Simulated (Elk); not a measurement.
System: CdCl₂ (space group R-3m).

How it was computed, with Elk 11.2.3 (patched build): all-electron LAPW DFT, no spin polarisation; energies at scaled volumes of the given cell, shape and fractions fixed, counted from the fit's minimum, third-order Birch-Murnaghan fit. All runs: no spin polarisation.

- k mesh: 6×6×6
- occupations: Fermi–Dirac
- smearing width: 0.05 eV
- potentials: APW+lo converged

What does the calculation give for the energy against volume, with one curve for each functional? The cases: PBEsol; PBEsol + D4; PBEsol + D3(BJ); PBEsol + D3.

The fitted equilibrium volumes, smallest first, are PBEsol + D3(BJ) 23.613, PBEsol + D3 23.773, PBEsol + D4 23.819, PBEsol 24.237 Å³/atom. The fitted bulk moduli, smallest first, are PBEsol 52.7, PBEsol + D4 55.4, PBEsol + D3(BJ) 56.6, PBEsol + D3 56.8 GPa.

PBEsol:
| volume (Å³/atom) | energy (meV/atom) |
| --- | --- |
| 23.41 | 4.98 |
| 23.91 | 0.76 |
| 24.41 | 0.19 |
| 24.90 | 2.86 |
| 25.40 | 8.40 |
| 25.90 | 16.49 |
| 26.40 | 26.85 |

PBEsol + D4:
| volume (Å³/atom) | energy (meV/atom) |
| --- | --- |
| 23.41 | 1.26 |
| 23.91 | 0.05 |
| 24.41 | 2.38 |
| 24.90 | 7.82 |
| 25.40 | 16.03 |
| 25.90 | 26.69 |
| 26.40 | 39.51 |

PBEsol + D3(BJ):
| volume (Å³/atom) | energy (meV/atom) |
| --- | --- |
| 23.41 | 0.32 |
| 23.91 | 0.63 |
| 24.41 | 4.41 |
| 24.90 | 11.24 |
| 25.40 | 20.77 |
| 25.90 | 32.70 |
| 26.40 | 46.73 |

PBEsol + D3:
| volume (Å³/atom) | energy (meV/atom) |
| --- | --- |
| 23.41 | 1.02 |
| 23.91 | 0.13 |
| 24.41 | 2.83 |
| 24.90 | 8.69 |
| 25.40 | 17.36 |
| 25.90 | 28.50 |
| 26.40 | 41.82 |

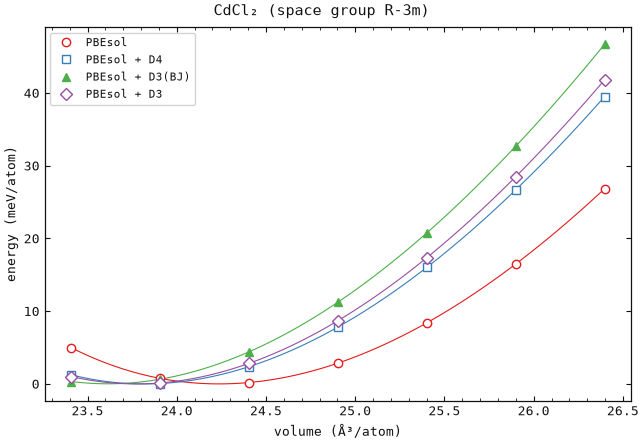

Keep in mind: the atomic fractions, and in a volume scan the shape, are frozen while scaling, which makes layered, chain and framework solids too stiff.

Time and hardware: the PBEsol equation of state behind this (3 atoms in its input) took 9.2 min of wall time on 4 threads of Intel Xeon Platinum 8488C (Sapphire Rapids). The host was shared with other jobs, which can slow a run.
